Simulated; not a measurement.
**Al$_{2}$Cu: a failed or faulty run and its cure**

System: Al$_{2}$Cu (3 atoms in the cell).
Method of run A: DFT PBEsol, scalar-relativistic, plane waves, PAW, no spin polarisation.

The structure derives from a Materials Project entry. The run did not end well. Text and figures count atoms from 1; the logs count them from 0 in places.

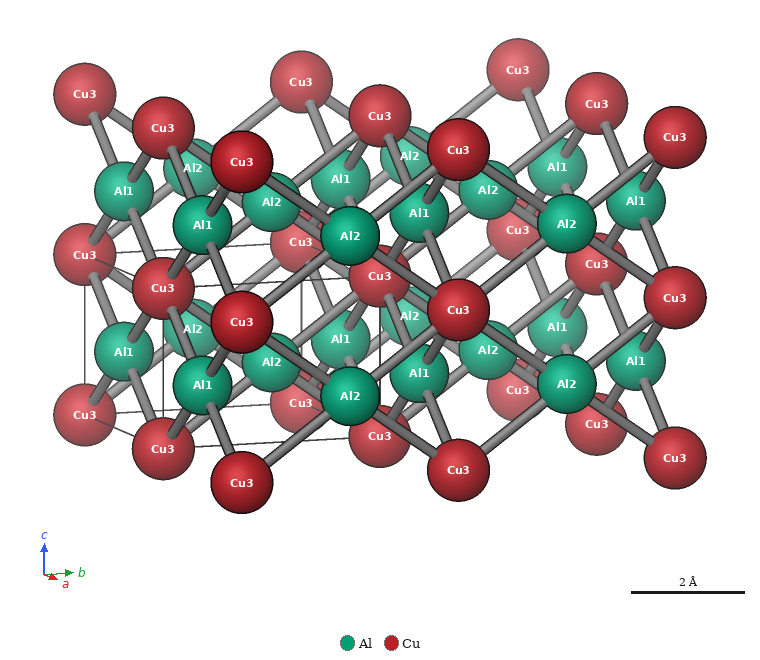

Figure 1. The structure as given in the input (ball-and-stick view of the cell of the calculation, repeated 2 × 2 × 2, seen slightly off an axis; atoms are numbered from 1 in the order of the input). An atom can appear more than once, as a periodic image.

## The input, run A
```yaml
crystal:
  lattice:
    - [4.105182, 0.0, 0.0]
    - [0.0, 4.105182, 0.0]
    - [0.0, 0.0, 2.891313]
  atoms:
    - { symbol: Al, position: [0.5, 0.0, 0.5] }
    - { symbol: Al, position: [0.0, 0.5, 0.5] }
    - { symbol: Cu, position: [0.0, 0.0, 0.0] }
basis:
  ecutwfc: 200
kpoints:
  mp_grid: { grid: [10, 10, 14] }
hamiltonian:
  xc: pbesol
scf:
  occupations: { method: gaussian, width: 0.1 }
output:
  forces: true
  stress: true
  eigenvalues: true
relax:
  adjacent_minimum: "off"
  f_tol: 0.01
  max_steps: 60
  cell: { stress_tol: 0.05 }
```

Launched with:
```bash
dft run input.yaml --threads 1 --pin off --max-ram 2560MiB --backend cpu --events-out ev --progress --plain --runs-dir out
```

Hardware: 1 thread of Intel Xeon @ 2.50GHz (Skylake/Cascade Lake), 189 GiB of memory available, shared host.

## Output, shortened to warnings, some set-up lines, iterations and results (run A)
```
Warning: basis.ecutwfc = 200 eV is below the records' recommended 420 eV, and the density's cutoff is lower with it unless basis.ecutrho_ratio is high enough to keep the records' density cutoff: compare with a run at a higher cutoff
Error: variable-cell relaxation did not converge after 60 `relax_step` rows, as none of its last 23 fresh-basis SCF(s) at a relaxed cell met both thresholds with a finite energy. The last misses `relax.cell.stress_tol`: largest allowed force component 5.92e-31 eV/Å (`relax.f_tol` 1.00e-2 eV/Å), stress off the target on the free part of the cell 1.53e-1 GPa (`relax.cell.stress_tol` 5.00e-2 GPa), …
Basis set: ecut = 200 eV, 323 PW (Γ), exchange–correlation on 40×40×30 points (8 copies of the dense FFT grid, shifted against one another)
Symmetry: 16 space group operations
k-points: 168 of 1400
Initial density: superposition of atomic densities (neutral atoms: chi_scale 0, normalization atom), corrected by the library's trained network
[...]
SCF iter   1: F=—  HF=-7625.000206 eV  |F-HF|=—  |Δ(HF+E_count)|=         —  Δρ=1.34e-1  dr2=3.91e0  ethr=1.77e-3  ⟨swp⟩=5.2  Hψ=13298  notcnv=0
SCF iter   2: F=—  HF=-7622.268281 eV  |F-HF|=—  |Δ(HF+E_count)|=    2.73e0  Δρ=1.57e-2  dr2=6.75e-2  ethr=1.77e-3  ⟨swp⟩=2.0  Hψ=6996  notcnv=0  defer=61
SCF iter   3: F=—  HF=-7622.001672 eV  |F-HF|=—  |Δ(HF+E_count)|=   2.67e-1  Δρ=1.21e-2  dr2=6.42e-2  ethr=2.70e-4  ⟨swp⟩=2.0  Hψ=6874  notcnv=0  defer=57
SCF iter   4: F=—  HF=-7621.959739 eV  |F-HF|=—  |Δ(HF+E_count)|=   4.19e-2  Δρ=2.13e-3  dr2=2.17e-3  ethr=2.57e-4  ⟨swp⟩=1.5  Hψ=3401  notcnv=0  defer=57
SCF iter   5: F=—  HF=-7621.959500 eV  |F-HF|=—  |Δ(HF+E_count)|=   2.38e-4  Δρ=5.82e-4  dr2=1.28e-4  ethr=8.67e-6  ⟨swp⟩=2.0  Hψ=4215  notcnv=0  defer=57
[... 444 lines ...]
SCF iter   4: F=—  HF=-7621.967456 eV  |F-HF|=—  |Δ(HF+E_count)|=   8.05e-9  Δρ=1.68e-6  dr2=9.67e-10  ethr=1.91e-10  ⟨swp⟩=2.3  Hψ=4169  notcnv=0
SCF iter   5: F=—  HF=-7621.967456 eV  |F-HF|=—  |Δ(HF+E_count)|=  9.28e-11  Δρ=1.02e-6  dr2=3.47e-10  ethr=3.87e-12  ⟨swp⟩=1.1  Hψ=2959  notcnv=0
SCF iter   6: F=-7621.967456 eV  HF=-7621.967456 eV  |F-HF|=9.09e-13  |Δ(HF+E_count)|=  3.09e-11  Δρ=1.27e-7  dr2=8.30e-12  ethr=1.00e-12  ⟨swp⟩=3.3  Hψ=11879  notcnv=0
SCF 60 converged in 6 iterations: F = -7621.967456 eV  dr2 = 8.30e-12
relax step  60: F+E_penalty+E_count = -7621.96745570 eV  Δ(F+E_penalty+E_count) = -3.856e-3 eV  max|allowed force component| = 5.916e-31 eV/Å  Δτ_max = 0.0000 Å  P = +0.031 …
basis re-selected at this cell: Δ(F+E_penalty+E_count) = -3.856e-3 eV, ΔP = +0.042 GPa vs the last step (what re-selecting the basis moved, of the pressure what is left beyond the Pulay correction that the steps carried, after the strain that the cell walked since its last selection, with what the …
Step failed. What follows is not a result of the run: it is the report of the last solve that finished, which converged after 6 SCF iterations.
Free energy (F): -7621.967456 eV
Harris-Foulkes:  -7621.967456 eV  (|F-HF|=9.09e-13)
Internal energy: -7621.963367 eV  (E = F + TS)
E sigma→0 (E₀):  -7621.965411 eV
Entropy (-TS):   -0.004089 eV (-1.363 meV/atom)
Fermi energy:    9.590027 eV
--- Per-component energies (eV) ---
  E_band       = -524.857859
  E_kinetic    = 368.739819
  E_local      = -6224.192222  (includes V_loc(G=0)·N_el)
  E_nonlocal   = 500.007134
  E_hartree    = 2822.028628
  E_xc         = -168.119646
  E_vxc        = -174.152034  (∫ρ·V_xc dr)
  E_paw        = -2622.019087  (= ΣΔE_a)
  E_vpaw       = -639.302849  (= ΣTr[D̂ρ^β])
  E_aug_tail   = -0.014866  (compensation charges beyond the density's cutoff)
  E_ewald      = -2298.637607
  E_core_change = 0.244480  (= ΣΔE_core)
  E_smearing   = -0.004089  (= −TS)
  E_closure    = -0.000000  (closes the sum)
  Σ components = -7621.967456   (vs F -7621.967456, Δ=0.00e0)
--- Forces (eV/Å), atoms counted from 1 ---
  atom   1  Al     0.00000000     0.00000000     0.00000000
  atom   2  Al     0.00000000    -0.00000000     0.00000000
  atom   3  Cu     0.00000000     0.00000000     0.00000000
  max |Σ_I F_I| component: 7.89e-31 eV/Å
--- Stress (GPa, compression-positive) ---
        0.123006       0.000000       0.000000
        0.000000       0.123006       0.000000
        0.000000       0.000000      -0.153375
  P = ⅓ Tr σ = 0.0309 GPa (0.309 kbar)
End of that report.
[...]
```

Diagnose this run and give a change of the input that cures it.

Answer. The run did not converge: “variable-cell relaxation did not converge after 60 `relax_step` rows, as none of its last 23 fresh-basis SCF(s) at a relaxed cell met both thresholds with a finite energy …” Its last values aren't those of a finished run. The program warns: the cutoff is below the recommended one.

A run of the same system that converges differs from this input as follows (lines with − go, lines with + come):
```diff
-  ecutwfc: 200
+  ecutwfc: 420
```

## Output, shortened to warnings, some set-up lines, iterations and results (run B)
```
Basis set: ecut = 420 eV, 945 PW (Γ), exchange–correlation on 60×60×40 points (8 copies of the dense FFT grid, shifted against one another)
Symmetry: 16 space group operations
k-points: 168 of 1400
Initial density: superposition of atomic densities (neutral atoms: chi_scale 0, normalization atom), corrected by the library's trained network
[...]
SCF iter   1: F=—  HF=-7637.956612 eV  |F-HF|=—  |Δ(HF+E_count)|=         —  Δρ=1.34e-2  dr2=5.34e-2  ethr=1.77e-3  ⟨swp⟩=5.2  Hψ=14480  notcnv=0
SCF iter   2: F=—  HF=-7637.947985 eV  |F-HF|=—  |Δ(HF+E_count)|=   8.63e-3  Δρ=1.17e-3  dr2=9.33e-4  ethr=2.14e-4  ⟨swp⟩=2.0  Hψ=5859  notcnv=0  defer=28
SCF iter   3: F=—  HF=-7637.947407 eV  |F-HF|=—  |Δ(HF+E_count)|=   5.77e-4  Δρ=1.49e-3  dr2=1.19e-3  ethr=3.73e-6  ⟨swp⟩=2.3  Hψ=4461  notcnv=0  defer=28
SCF iter   4: F=—  HF=-7637.947186 eV  |F-HF|=—  |Δ(HF+E_count)|=   2.21e-4  Δρ=5.99e-4  dr2=2.34e-4  ethr=3.73e-6  ⟨swp⟩=1.5  Hψ=3318  notcnv=0  defer=28
SCF iter   5: F=—  HF=-7637.947153 eV  |F-HF|=—  |Δ(HF+E_count)|=   3.32e-5  Δρ=1.55e-4  dr2=1.87e-5  ethr=9.38e-7  ⟨swp⟩=1.3  Hψ=2918  notcnv=0  defer=28
[... 24 lines ...]
SCF iter   5: F=—  HF=-7637.957695 eV  |F-HF|=—  |Δ(HF+E_count)|=  6.09e-11  Δρ=7.00e-7  dr2=3.20e-10  ethr=3.30e-12  ⟨swp⟩=2.5  Hψ=4856  notcnv=0
SCF iter   6: F=—  HF=-7637.957695 eV  |F-HF|=—  |Δ(HF+E_count)|=  3.09e-11  Δρ=2.37e-7  dr2=3.53e-11  ethr=1.28e-12  ⟨swp⟩=1.2  Hψ=2905  notcnv=0
SCF iter   7: F=-7637.957695 eV  HF=-7637.957695 eV  |F-HF|=1.82e-12  |Δ(HF+E_count)|=  1.27e-11  Δρ=3.50e-8  dr2=7.82e-13  ethr=1.00e-12  ⟨swp⟩=5.1  Hψ=11033  notcnv=0
SCF 4 converged in 7 iterations: F = -7637.957695 eV  dr2 = 7.82e-13
relax step   4: F+E_penalty+E_count = -7637.95769505 eV  Δ(F+E_penalty+E_count) = +4.369e-4 eV  max|allowed force component| = 2.794e-31 eV/Å  Δτ_max = 0.0000 Å  P = +0.038 …
basis re-selected at this cell: Δ(F+E_penalty+E_count) = +4.369e-4 eV, ΔP = -0.008 GPa vs the last step (what re-selecting the basis moved, of the pressure what is left beyond the Pulay correction that the steps carried, after the strain that the cell walked since its last selection, with what the …
SCF converged after 7 iterations
Free energy (F): -7637.957695 eV
Harris-Foulkes:  -7637.957695 eV  (|F-HF|=1.82e-12)
Internal energy: -7637.953128 eV  (E = F + TS)
E sigma→0 (E₀):  -7637.955411 eV
Entropy (-TS):   -0.004567 eV (-1.522 meV/atom)
Fermi energy:    9.559125 eV
--- Per-component energies (eV) ---
  E_band       = -492.726494
  E_kinetic    = 346.504841
  E_local      = -6156.454846  (includes V_loc(G=0)·N_el)
  E_nonlocal   = 406.842809
  E_hartree    = 2766.988188
  E_xc         = -168.732728
  E_vxc        = -174.956389  (∫ρ·V_xc dr)
  E_paw        = -2531.386214  (= ΣΔE_a)
  E_vpaw       = -448.639469  (= ΣTr[D̂ρ^β])
  E_aug_tail   = 0.000237  (compensation charges beyond the density's cutoff)
  E_ewald      = -2301.959895
  E_core_change = 0.244480  (= ΣΔE_core)
  E_smearing   = -0.004567  (= −TS)
  E_closure    = -0.000000  (closes the sum)
  Σ components = -7637.957695   (vs F -7637.957695, Δ=0.00e0)
--- Forces (eV/Å), atoms counted from 1 ---
  atom   1  Al     0.00000000     0.00000000     0.00000000
  atom   2  Al     0.00000000     0.00000000     0.00000000
  atom   3  Cu     0.00000000    -0.00000000     0.00000000
  max |Σ_I F_I| component: 4.44e-31 eV/Å
--- Stress (GPa, compression-positive) ---
        0.039854       0.000000       0.000000
        0.000000       0.039854       0.000000
        0.000000       0.000000       0.033165
  P = ⅓ Tr σ = 0.0376 GPa (0.376 kbar)
--- Relaxed structure (3 steps of the walk, 3 accepted, 1 SCFs on fresh bases) ---
  F+E_penalty+E_count = -7637.95769505 eV   max|allowed force component| = 2.794e-31 eV/Å   (the final SCF, on the basis selected at the relaxed cell)
  cell:  # Å, volume = 47.4792 Å³
    - [4.084172201485296, 1.0823214335409618e-34, 0.0]
    - [1.0823214335409618e-34, 4.084172201485296, 0.0]
    - [0.0, 0.0, 2.8463947326814782]
  atoms:
    - { symbol: Al, position: [0.5, 9.163008905893514e-38, 0.5] }
    - { symbol: Al, position: [1.8497824228772272e-36, 0.5, 0.5] }
[...]
```

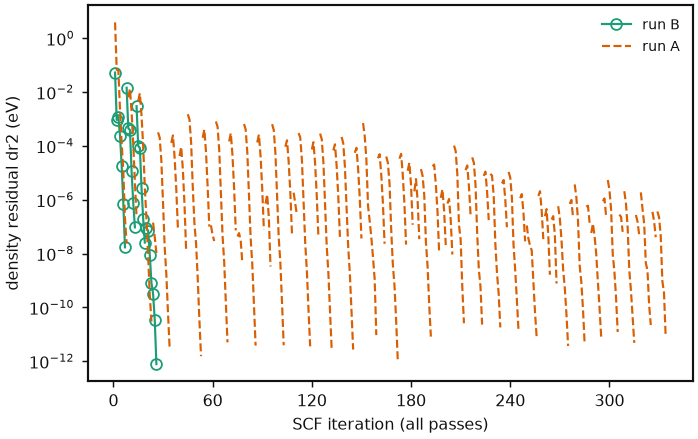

Figure 2. Convergence of the two runs: density residual dr2 against the SCF iteration. A break in a curve parts two SCF passes. Run B takes 26 iterations in all, and run A stops after 334.

## The two runs side by side

```tsv
quantity	run A	run B
outcome	not converged	converged
free energy per atom (eV)	–	−2545.9859
gap on the mesh (eV)	–	0.00
pressure (GPa)	–	0.04
volume per atom (Å³)	–	15.83
largest force (eV/Å)	–	0.000
SCF iterations	–	26
irreducible k-points	–	168
wall time (shared host)	6.9 min	69 s
```
